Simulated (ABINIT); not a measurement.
**Run report: TiAs, geometry relaxation**

The run: geometry relaxation of TiAs (4 atoms in the cell). Method and program: Kohn-Sham DFT of a periodic cell, PBE, JTH PAW PBE v2.0, no spin polarisation (ABINIT 10.8.3).

The structure derives from a Materials Project entry. The input holds or restrains some coordinates.

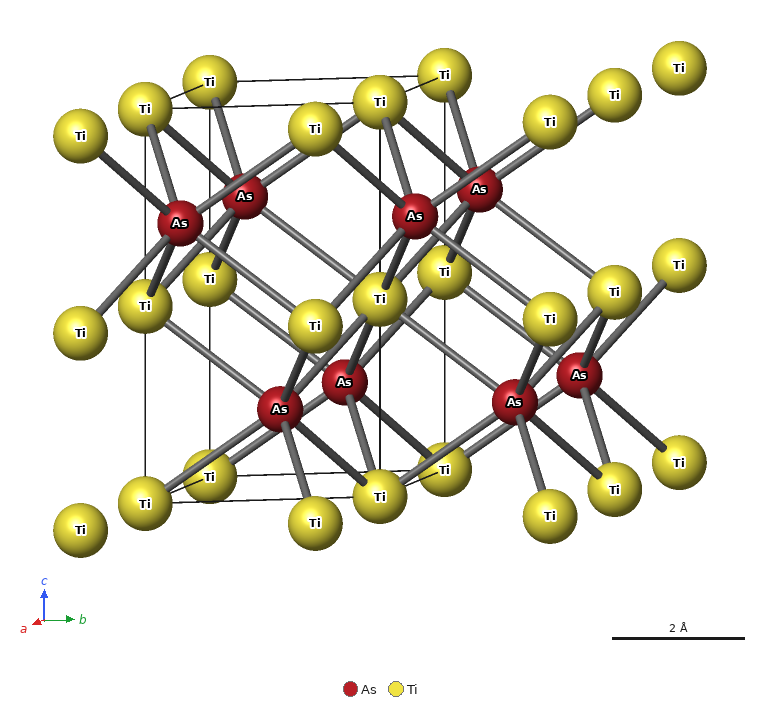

**Figure 1.** The starting structure (ball-and-stick view of the cell of the calculation, repeated 2 × 2 × 1, seen slightly off an axis). An atom can appear more than once, as a periodic image. Near neighbours in the periodic cell (some may lie outside the picture): As has 6 Ti at 2.60 Å; Ti has 6 As at 2.60 Å.

The input
```python
import json, os
import numpy as np
from ase.constraints import FixSymmetry
from ase.optimize import LBFGS
from ase.filters import FrechetCellFilter
from ase.units import GPa
from ase.calculators.abinit import Abinit, AbinitProfile
from ase import Atoms

atoms = Atoms(['As', 'As', 'Ti', 'Ti'],
              cell=[[3.6801875022, 0.0, 0.0], [-1.8400937511, 3.1871358676, 0.0], [0.0, 0.0, 6.02366704]],
              scaled_positions=[[0.3333333333, 0.6666666667, 0.25], [0.6666666667, 0.3333333333, 0.75], [0.0, 0.0, 0.0], [0.0, 0.0, 0.5]],
              pbc=True)

profile = AbinitProfile(command='abinit', pp_paths=[os.path.abspath('pseudos')])
params = dict(
    pps='pawxml', xc='PBE',
    chksymtnons=0,
    tolsym=1e-05,
    ecut=408.1708,
    pawecutdg=816.3416,
    pawxcdev=0,
    kptopt=1,
    ngkpt=[5, 5, 3],
    nshiftk=1,
    shiftk=[0.0, 0.0, 0.0],
    ixc=11,
    nband=33,
    occopt=3,
    tsmear=0.05,
    nstep=100,
    tolvrs=1e-09,
    prtwf=0,
    prtden=0,
    ecutsm=0.5,
)

atoms.calc = Abinit(profile=profile, directory='run', **params)
atoms.set_constraint(FixSymmetry(atoms, symprec=1e-4))
opt = LBFGS(FrechetCellFilter(atoms), trajectory='opt.traj')
converged = opt.run(fmax=0.03, steps=30)
print('converged', converged)
print('cell (A)', np.round(atoms.cell[:], 5).tolist())
energy = atoms.get_potential_energy()
forces = atoms.get_forces()
stress = atoms.get_stress()
print(f'energy {energy:.6f} eV')
print('forces (eV/A)')
print(np.round(forces, 5))
print('stress (GPa, Voigt, tension positive)', np.round(stress / GPa, 4))
json.dump(dict(energy=energy, forces=forces.tolist(), stress=stress.tolist(), cell=atoms.cell.tolist(), frac=atoms.get_scaled_positions(wrap=False).tolist()), open('results.json', 'w'))
```

File abinit.in
```
chksymtnons 0
ecut 408.1708 eV
ecutsm 0.5
ixc 11
kptopt 1
natom 4
nband 33
ngkpt
5 5 3
nshiftk 1
nsppol 1
nstep 100
occopt 3
pawecutdg 816.3416 eV
pawxcdev 0
prtden 0
prtwf 0
shiftk
0.0 0.0 0.0
tolsym 1e-05
tolvrs 1e-09
tsmear 0.05 eV
#Definition of the unit cell
acell
1.00000000000000 1.00000000000000 1.00000000000000 Angstrom
rprim
3.69287839298721 -0.00000000000000 0.00000000000000
-1.84643919649361 3.19812650141358 0.00000000000000
0.00000000000000 0.00000000000000 6.04514802134367
chkprim 0 # Allow non-primitive cells
#Definition of the atom types
ntypat 2
znucl 22 33
#Enumerate different atomic species
typat
 2 2 1 1
pseudos "./pseudos/Ti.GGA_PBE-JTH.xml,
./pseudos/As.GGA_PBE-JTH.xml"
#Definition of the atoms
xcart
-0.00000000034893 4.02905546916992 2.85591853762114
3.48926438903439 2.01452773468568 8.56775561286341
-0.00000000034893 0.00000000020145 0.00000000000000
-0.00000000034893 0.00000000020145 5.71183707524228
chkexit 1 # abinit.exit file in the running directory terminates after the current SCF
```

Run on 1 thread of Arm Neoverse V1, 24 GiB of memory available, shared host.

Command:
```bash
python run.py
```

Output
```
Step          Energy          fmax
LBFGS:    0    -9392.644261        0.145516
LBFGS:    1    -9392.645056        0.122872
LBFGS:    2    -9392.647396        0.008546
converged True
cell (A) [[3.69288, -0.0, 0.0], [-1.84644, 3.19813, 0.0], [0.0, 0.0, 6.04515]]
energy -9392.647396 eV
forces (eV/A)
[[0. 0. 0.]
 [0. 0. 0.]
 [0. 0. 0.]
 [0. 0. 0.]]
stress (GPa, Voigt, tension positive) [-0.066  -0.066   0.0767  0.      0.      0.    ]
```

Trajectory as extended XYZ (Å, eV, eV/Å), 3 frames, from step=0 to step=2
```
4
Lattice="3.6802 0.0000 0.0000 -1.8401 3.1871 0.0000 0.0000 0.0000 6.0237" Properties=species:S:1:pos:R:3:forces:R:3 step=0 energy=-9392.64426
As    0.0000    2.1248    1.5059    0.0000   0.0000   0.0000
As    1.8401    1.0624    4.5178    0.0000   0.0000   0.0000
Ti    0.0000    0.0000    0.0000    0.0000   0.0000   0.0000
Ti    0.0000    0.0000    3.0118    0.0000   0.0000   0.0000
4
Lattice="3.6820 0.0000 0.0000 -1.8410 3.1887 0.0000 0.0000 0.0000 6.0268" Properties=species:S:1:pos:R:3:forces:R:3 step=1 energy=-9392.64506
As    0.0000    2.1258    1.5067    0.0000   0.0000   0.0000
As    1.8410    1.0629    4.5201    0.0000   0.0000   0.0000
Ti    0.0000    0.0000    0.0000    0.0000   0.0000   0.0000
Ti    0.0000    0.0000    3.0134    0.0000   0.0000   0.0000
4
Lattice="3.6929 0.0000 0.0000 -1.8464 3.1981 0.0000 0.0000 0.0000 6.0451" Properties=species:S:1:pos:R:3:forces:R:3 step=2 energy=-9392.64740
As    0.0000    2.1321    1.5113    0.0000   0.0000   0.0000
As    1.8464    1.0660    4.5339    0.0000   0.0000   0.0000
Ti    0.0000    0.0000    0.0000    0.0000   0.0000   0.0000
Ti    0.0000    0.0000    3.0226    0.0000   0.0000   0.0000
```

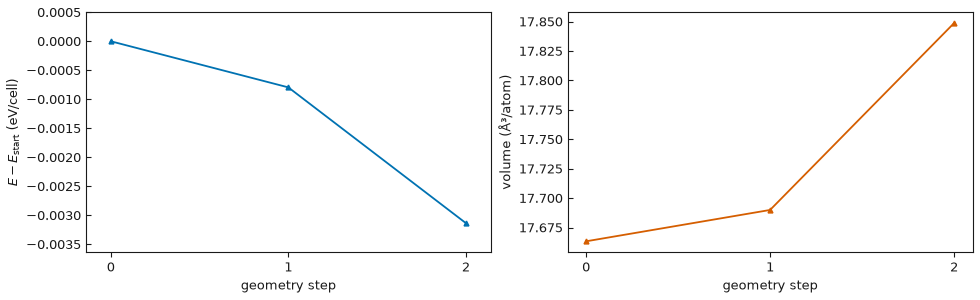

**Figure 2.** Progress of the restrained relaxation, step by step (steps are counted from 0). No atom moves by more than 0.005 Å relative to the cell. The energy falls by 3.1 meV per cell of the calculation in 2 geometry steps. All forces vanish by symmetry, so only the cell relaxes.

Results in brief

```json
{"quantity": "outcome", "value": "converged under the restraints of the input"}
{"quantity": "space group (tolerance 0.01 Å)", "value": "P6₃/mmc (194)"}
{"quantity": "electrons treated", "value": "54"}
{"quantity": "free energy", "value": "−9392.6471 eV"}
{"quantity": "gap on the k-point mesh", "value": "none (metallic)"}
{"quantity": "pressure", "value": "0.02 GPa"}
{"quantity": "final volume", "value": "71.39 Å³"}
{"quantity": "largest force (length of the vector) at the end, held atoms and coordinates included", "value": "under 0.001 eV/Å"}
{"quantity": "final cell", "value": "a = 3.693 Å, b = 3.693 Å, c = 6.045 Å, α = 90.00°, β = 90.00°, γ = 120.00°"}
{"quantity": "wall time", "value": "82 s"}
{"quantity": "peak memory", "value": "0.11 GiB"}
```
